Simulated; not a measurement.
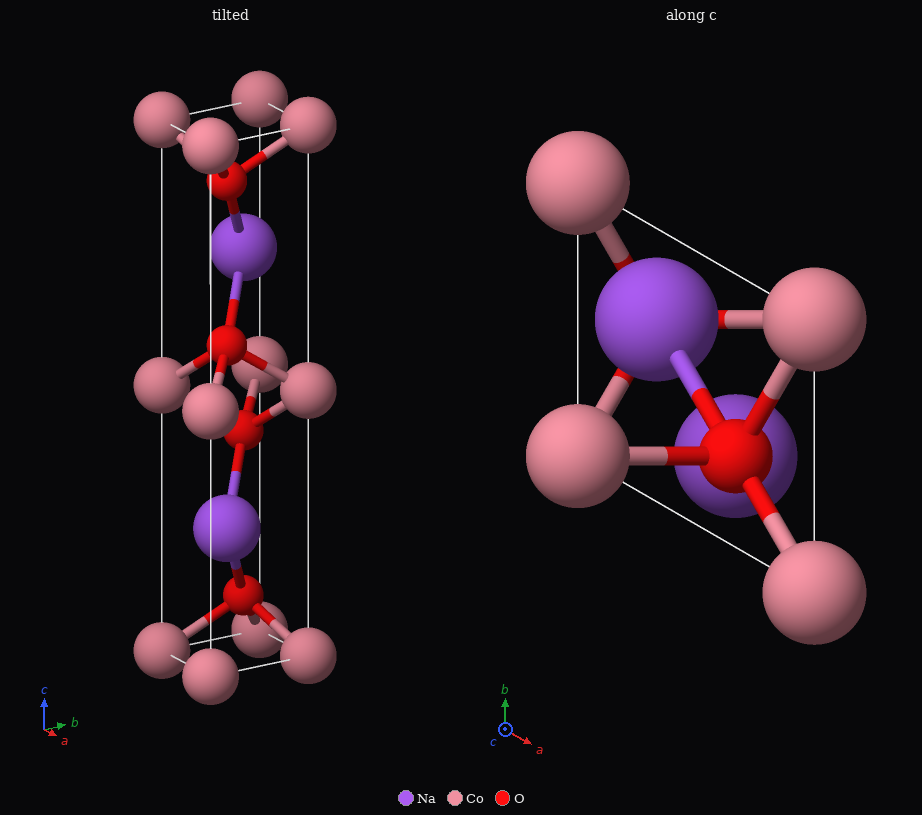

Ball-and-stick model, viewed slightly off an axis and along the c axis. The parallelepiped is the conventional unit cell.

NaCoO₂, space group P6_3/mmc (No. 194), a = 2.876 Å, b = 2.876 Å, c = 10.416 Å, α = 90.00°, β = 90.00°, γ = 120.00°. Provenance: a structure listed in the Materials Project. Earlier steps of the study, as a rule a relaxation of our own, may have changed the cell and positions, so they can lie some per cent off the listed ones. The program was used for an electronic-structure calculation on it.

This one geometry was computed with an electronic-structure code (DFT, plane waves, PAW) at four levels of theory: HSE06, r2SCAN, PBE and PBE0. It was relaxed beforehand with r2SCAN.

Question: Which level gives the highest pressure at this volume, and what does that say about its equilibrium volume?

Answer: Highest: PBE (6.3 GPa), which points to the largest equilibrium volume. Lowest, with the smallest volume: HSE06 (-1.4 GPa) and PBE0 (-1.5 GPa). Levels within 0.5 GPa of each other can't be told apart.

Question: How does the band gap change with the level of theory?

Answer: PBE: a gap of 0.93 eV, indirect; r2SCAN: a gap of 1.72 eV, indirect; HSE06: a gap of 4.04 eV, indirect; PBE0: a gap of 4.82 eV, indirect.

Question: Collect the results in a table.

Answer:
| level | cutoff (eV) | k-mesh of the run's cell | gap (eV) | pressure (GPa) |
| --- | --- | --- | --- | --- |
| HSE06 | 420 | 6×6×2 | 4.04 | -1.4 |
| r2SCAN | 500 | 12×12×4 | 1.72 | 0.0 |
| PBE | 420 | 12×12×4 | 0.93 | 6.3 |
| PBE0 | 420 | 6×6×2 | 4.82 | -1.5 |

Gaps are taken on the k-mesh or band path of each run.

Wall-clock times with 8 atoms in the input: PBE band structure, 5 s; r2SCAN single point, 7.6 s; PBE0 single point, 62 s; HSE06 single point, 63 s. They ran on 4 threads of Arm Neoverse V1. Launch command: `dft run input.yaml --threads 4 --pin off --max-ram 5529MiB --backend cpu --events-out ev --progress --plain --runs-dir out`. This isn't a like-for-like benchmark. The hosts were shared, so the times are rough. The program was a development build.
